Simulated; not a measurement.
AlCo: several calculations on one system

Part 1: Relaxation

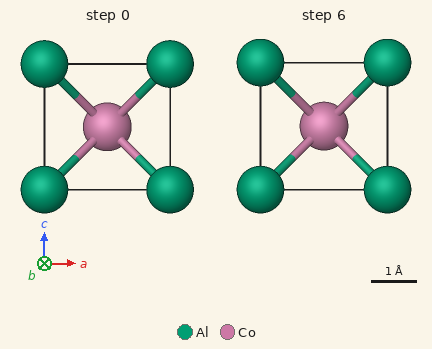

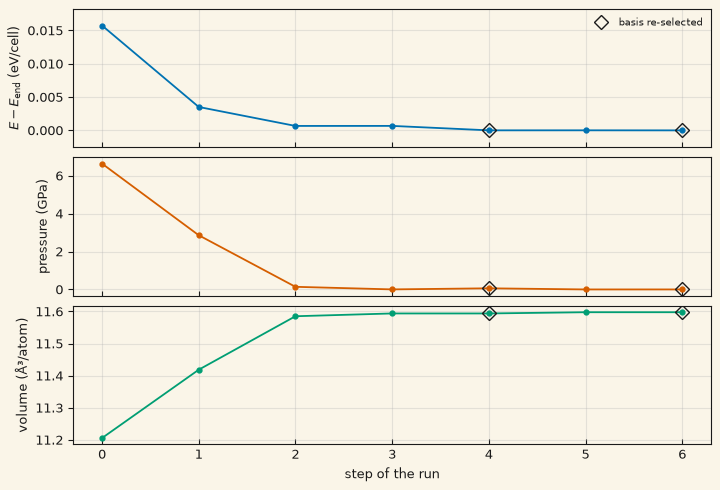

First and last geometry of a relaxation of solid AlCo (set up in Pm-3m), with the history of the run. A ball-and-stick model of the cell of the calculation, seen along the b axis.

Method: DFT PBE, scalar-relativistic, plane waves, PAW. Settings: plane-wave cutoff 420 eV; k-point mesh 14 × 14 × 14; occupations gaussian; smearing width 0.1 eV; collinear spin; cell and atoms relaxed; force threshold 0.005 eV/Å; at most 80 steps.

### Read the history and describe the run.

It converged. No atom moves by more than 0.005 Å relative to the cell. Cell: a = b = c 2.819 → 2.852 Å (+1.2 %). Volume +3.5 %. Some distances before and after: Al–Co 2.442 → 2.470 Å. The space group stays Pm-3m (No. 221). Over 4 accepted moves (6 points after the start) the energy falls by 15.7 meV per cell of the calculation. All forces vanish by symmetry, so only the cell relaxes. The pressure goes from 6.64 to 0.00 GPa. The SCF was repeated twice at an unchanged geometry on a basis and grid sized afresh for the cell, which shifted the energy by 0.7 meV per cell of the calculation at most. The program noted that the starting moments weren't kept.

Part 2: Series

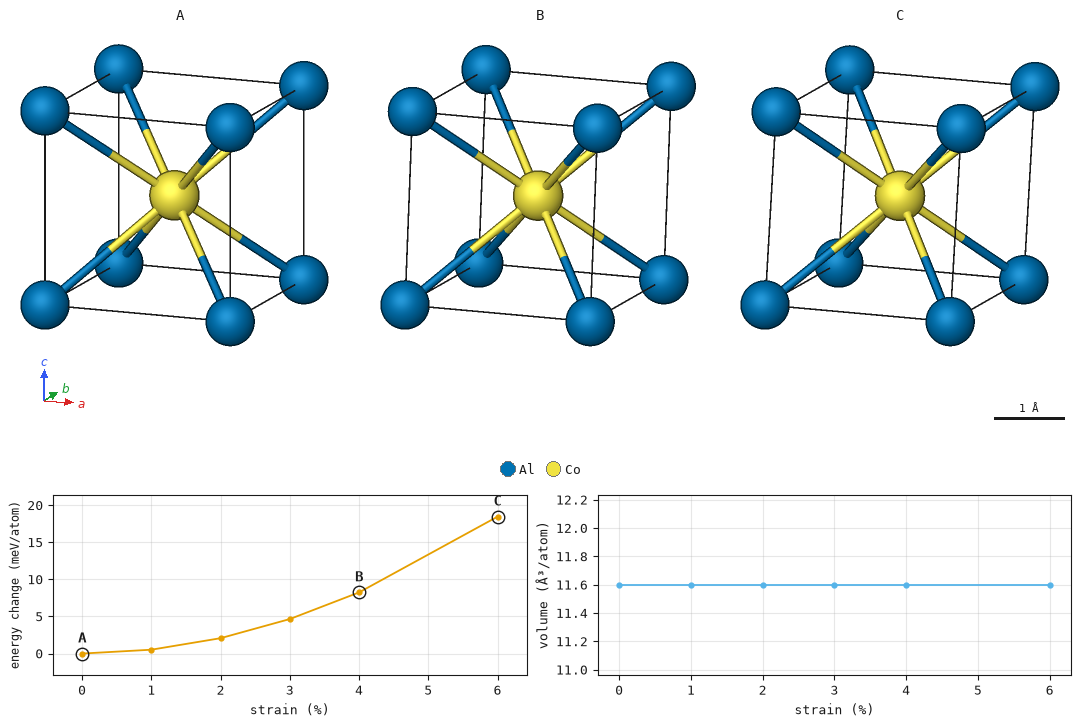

Members of a series of calculations on a crystal of AlCo (set up in Pm-3m), marked on the first curve. Style: ball-and-stick. Shown: the cell of the calculation, slightly off an axis.

All numbers below come from DFT PBE, scalar-relativistic, plane waves, PAW. (plane-wave cutoff 420 eV; k-point mesh 18 × 18 × 18; occupations gaussian; smearing width 0.1 eV; no spin polarisation)

> Which kind of strain is it, and how does the structure respond?

Shear of c along a, cell held, atoms relaxed. A (strain 0.0 %): energy change 0.0 meV/atom, volume 11.60 Å³ per atom. B (strain 4.0 %): energy change 8.3 meV/atom, volume 11.60 Å³ per atom. C (strain 6.0 %): energy change 18.5 meV/atom, volume 11.60 Å³ per atom. The rest compares A with C. The drawn cell changes at constant volume: a = b unchanged at 2.852 Å, c 2.852 → 2.857 Å (+0.2 %), β 90.0° → 86.6°. Among the bonded contacts that change: Al–Co 2.470 → 2.421 to 2.520 Å.

Part 3: Series

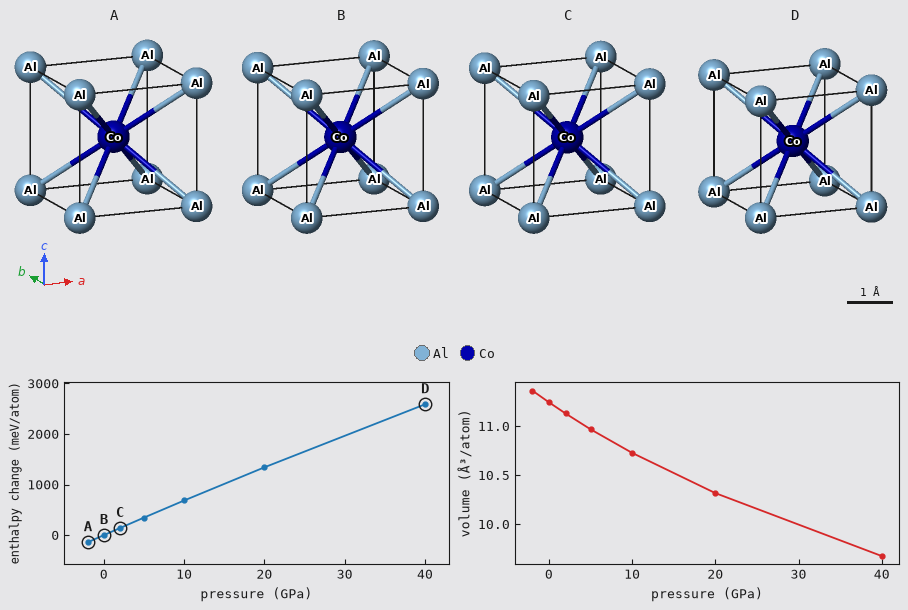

Members of a series of calculations on solid AlCo (set up in Pm-3m), marked on the first curve. Style: ball-and-stick. Shown: the cell of the calculation, slightly off an axis.

Computed with DFT PBEsol, scalar-relativistic, plane waves, PAW. Set-up: plane-wave cutoff 420 eV; occupations gaussian; smearing width 0.1 eV; no spin polarisation. The k-mesh is chosen for each cell (14×14×14, 16×16×16).

Q: Describe the series.

A: The structure is relaxed at several pressures. A (pressure −2.0 GPa): enthalpy change −141 meV/atom, volume 11.36 Å³ per atom. B (pressure 0.0 GPa): enthalpy change 0.0 meV/atom, volume 11.24 Å³ per atom. C (pressure 2.0 GPa): enthalpy change 140 meV/atom, volume 11.13 Å³ per atom. D (pressure 40.0 GPa): enthalpy change 2588 meV/atom, volume 9.68 Å³ per atom. The rest compares A with D. The volume changes by −14.9 %, with a = b = c 2.833 → 2.685 Å (−5.2 %). Some distances before and after: Al–Co 2.453 → 2.325 Å.

Timing: 14 of the runs behind this (inputs of 2 atoms) took 2.5 to 23 s of wall time each (median 11 s), on 1 to 4 threads of various AMD EPYC, Arm Neoverse and Intel Xeon processors. Of these: PBEsol cell relaxation, 3 s on 4 threads; PBE single point (6 runs), 2.5 to 23 s each on one thread; PBE cell relaxation, 17 s on 2 threads. Launch command of the longest: `dft run input.yaml --threads 1 --pin off --max-ram 2560MiB --backend cpu --events-out ev --progress --plain --runs-dir out`. Each time covers all that its run computed. The hosts were shared, so the times are rough. The program was a development build.
